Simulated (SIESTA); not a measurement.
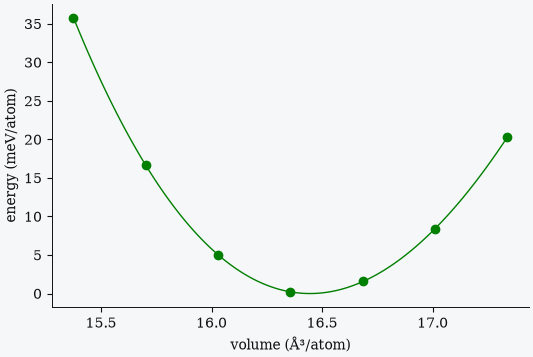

**Figure.** Energy against volume for La₂O₃, space group P-3m1 (No. 164).

A third-order Birch–Murnaghan fit gives V0 = 16.45 Å³/atom, B0 = 147 GPa and B′ = 4.2. The energy is 35.78 meV/atom at volume 15.38 Å³/atom and 20.29 meV/atom at 17.34 Å³/atom; the lowest computed point is at volume 16.36 Å³/atom (0.19 meV/atom).

Method: DFT in numerical atomic orbitals with pseudopotentials, no spin polarisation; energies at scaled volumes of the given cell, shape and fractions fixed, counted from the fit's minimum, third-order Birch-Murnaghan fit (SIESTA 5.4.2). Level: LDA.

k mesh 6×6×4; occupations Fermi–Dirac; smearing width 0.05 eV; potentials PseudoDojo 0.4 standard, converted to PSML, two zetas on semicore shells; program settings basis DZP, mesh cutoff 800 Ry.

Cell as given: a = 3.931 Å, b = 3.931 Å, c = 6.112 Å, α = 90.00°, β = 90.00°, γ = 120.00°; 5 atoms.

Note: mulliken charges mean little with such far-reaching orbitals; potentials made for another functional; the atomic fractions, and in a volume scan the shape, are frozen while scaling, which makes layered, chain and framework solids too stiff.

Run time: a run of the LDA equation of state behind this (5 atoms in its input) needed 39 min (wall time) on one thread of Intel Xeon at 2.5 GHz (Skylake/Cascade Lake). The host was shared with other jobs, which can slow a run.
